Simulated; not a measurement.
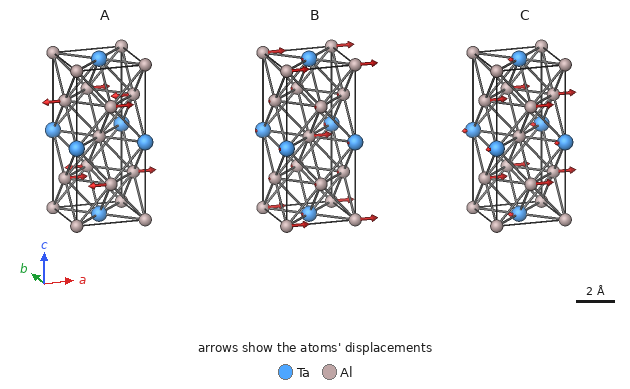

Modes of solid TaAl3 at 1.02 times its rest volume, space group I4/mmm (No. 139), at the zone centre (one member of each degenerate set). The red arrows give the relative displacements of the atoms. A ball-and-stick model of the conventional cell (2 times the calculation's cell), seen slightly off an axis. Lengths and directions refer to the drawn axes.

Theory: DFT PBEsol, scalar-relativistic, plane waves, PAW.

The frequencies depend somewhat on the k-mesh and the smearing.

**Give the symmetry species and the selection rules of each.**

A is E_g, Raman-active by symmetry (348 cm⁻¹). B is E_u, infrared-active by symmetry (324 cm⁻¹). C is E_u, infrared-active by symmetry (200 cm⁻¹). The crystal has a centre of inversion, so no mode is both. In a metal the free carriers screen the infrared response.

A run of the PBEsol phonon calculation behind this took 7.1 min on one thread of Arm Neoverse V1, with a peak memory of 2.1 GiB. The host was shared, so the time is rough. The program was a development build.
